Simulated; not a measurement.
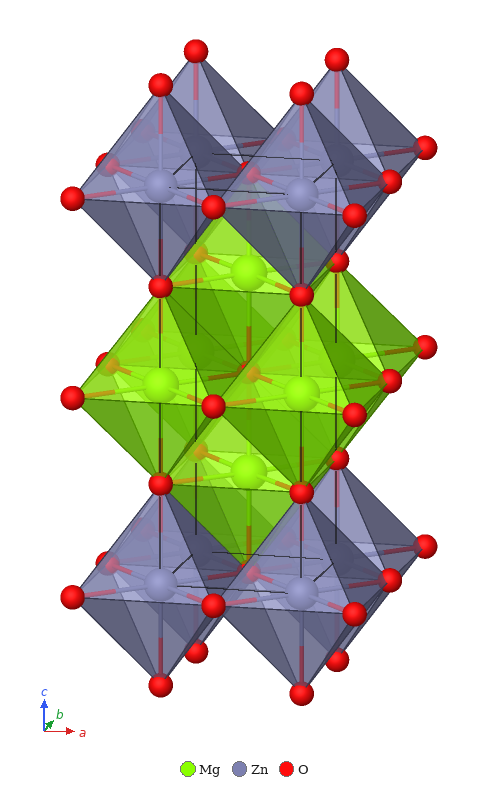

The image is a polyhedral drawing of a crystal, viewed slightly off an axis. One conventional unit cell is outlined, and atoms on its boundary appear in each equivalent place. Some neighbours outside the box are added.

Mg3ZnO4, space group P4/mmm (No. 123), a = 2.987 Å, b = 2.987 Å, c = 8.439 Å, α = 90.00°, β = 90.00°, γ = 90.00°. The structure was taken from a structure listed in the Materials Project. Earlier steps of the study, as a rule a relaxation of our own, may have changed the cell and positions, so they can lie some per cent off the listed ones. The program was used for an electronic-structure calculation on it.

This one geometry was computed with an electronic-structure code (DFT, plane waves, PAW) at four levels of theory: r2SCAN, PBE, HSE06 and PBE0. It was relaxed beforehand with r2SCAN.

**Which level gives the highest pressure at this volume, and what does that say about its equilibrium volume?**

Highest: PBE (6.2 GPa), which points to the largest equilibrium volume. Lowest, with the smallest volume: r2SCAN (0.0 GPa), HSE06 (-0.1 GPa) and PBE0 (0.0 GPa). Levels within 0.5 GPa of each other can't be told apart.

**How does the band gap change with the level of theory?**

PBE: a gap of 2.67 eV, indirect; r2SCAN: a gap of 3.37 eV, indirect; HSE06: a gap of 4.53 eV, indirect; PBE0: a gap of 5.26 eV, indirect.

**Collect the results in a table.**

| level | cutoff (eV) | k-mesh of the run's cell | gap (eV) | pressure (GPa) |
| --- | --- | --- | --- | --- |
| r2SCAN | 500 | 8×8×4 | 3.37 | 0.0 |
| PBE | 420 | 8×8×4 | 2.67 | 6.2 |
| HSE06 | 420 | 6×6×2 | 4.53 | -0.1 |
| PBE0 | 420 | 6×6×2 | 5.26 | 0.0 |

Gaps are taken on the k-mesh or band path of each run.

Wall time of the runs with 8 atoms in the input: PBE band structure, 8.8 s; r2SCAN single point, 13 s; PBE0 single point, 3.2 min; HSE06 single point, 3.5 min. They ran on 4 threads of AMD EPYC (Zen 3). Launch command: `dft run input.yaml --threads 4 --pin off --max-ram 6451MiB --backend cpu --events-out ev --progress --plain --runs-dir out`. The times give a sense of scale, and aren't a controlled comparison. The hosts were shared, so the times are rough. The program was a development build.
